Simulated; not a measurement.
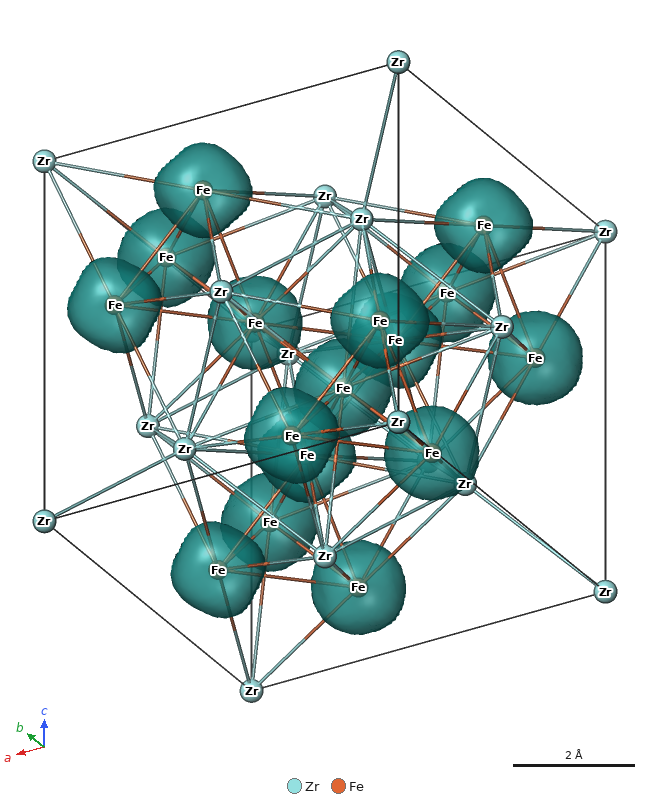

*ZrFe$_{2}$. Isosurfaces of the spin density (up minus down) at +0.15 (teal) and −0.15 e/Å³ (pink), seen at an oblique angle. Sticks mark near contacts.*

Space group Fd-3m; changed on purpose from its base cell (volume × 0.94); computed pressure about 12 GPa in this cell; spin-polarised.

Level of theory: DFT PBEsol, scalar-relativistic, plane waves, PAW.

Core electrons are frozen (PAW), and the valence fields are smoothed inside the atomic spheres.

Question: Describe the spin distribution.

Answer: The spin density sits on Fe: +1.5 μB (×16) in one cell of 24 atoms, with smaller moments on other sites: Zr (up to −0.26 μB): parallel moments on the main sites in this solution. The cell of the calculation (6 atoms) carries 5.0 μB of net spin moment. Only one sign reaches the isovalue.

Timing: the PBEsol single point behind this (6 atoms in its input) took 88 s of wall time on one thread of Arm Neoverse N1, with a peak memory of 0.62 GiB. The host was shared, so the time is rough. The program was a development build.
